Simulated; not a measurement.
```yaml
crystal:
  lattice:
    - [3.17367, 0.00000, 0.00000]
    - [0.00000, 2.24412, 2.24412]
    - [0.00000, -2.24412, 2.24412]
  atoms:
    - { symbol: Ta, position: [0.50000, 0.50000, 0.50000] }
    - { symbol: Ru, position: [0.00000, 0.00000, 0.00000] }
```

Space group Pm-3m; computed without spin polarisation.

All numbers below come from an electronic-structure code, DFT PBE, scalar-relativistic, plane waves, PAW.

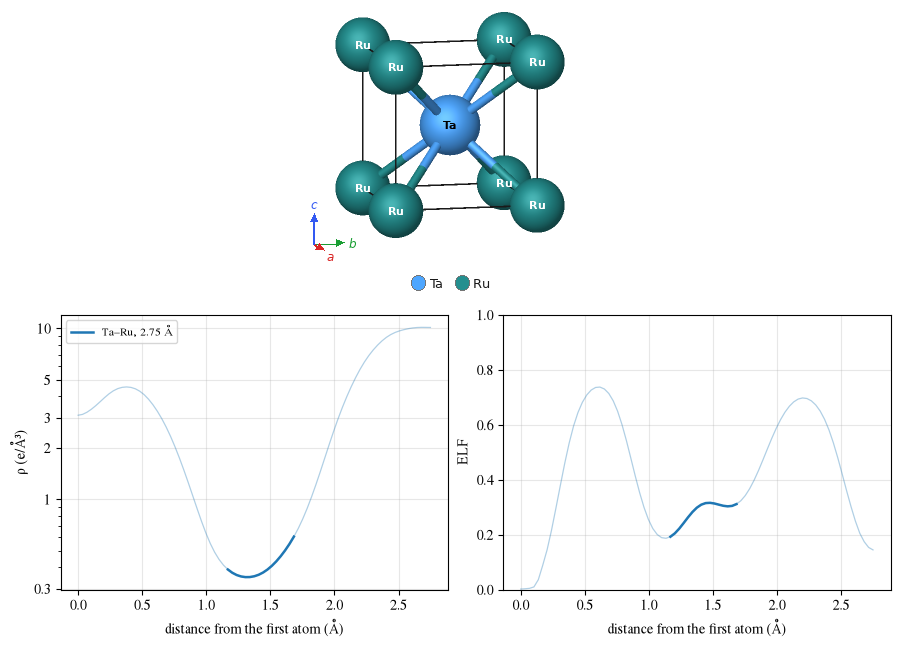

TaRu. Valence electron density and electron localisation function along straight lines between neighbouring atoms. Thin, pale parts lie inside the atomic spheres. The structure is drawn too.

The density is the valence pseudo-density of a PAW calculation; it isn't the true density close to the nuclei.

What can be read from the curves?

Answer. Ta–Ru (2.75 Å): ρ is about 0.35 e/Å³ halfway; the ELF is about 0.30 at the midpoint; no localised pair shows between them.

A run of the PBE single point behind this (2 atoms in its input) took 7.1 s of wall time on 2 threads of Arm Neoverse V1, with a peak memory of 0.46 GiB. The host was shared with other jobs. The program was a development build.
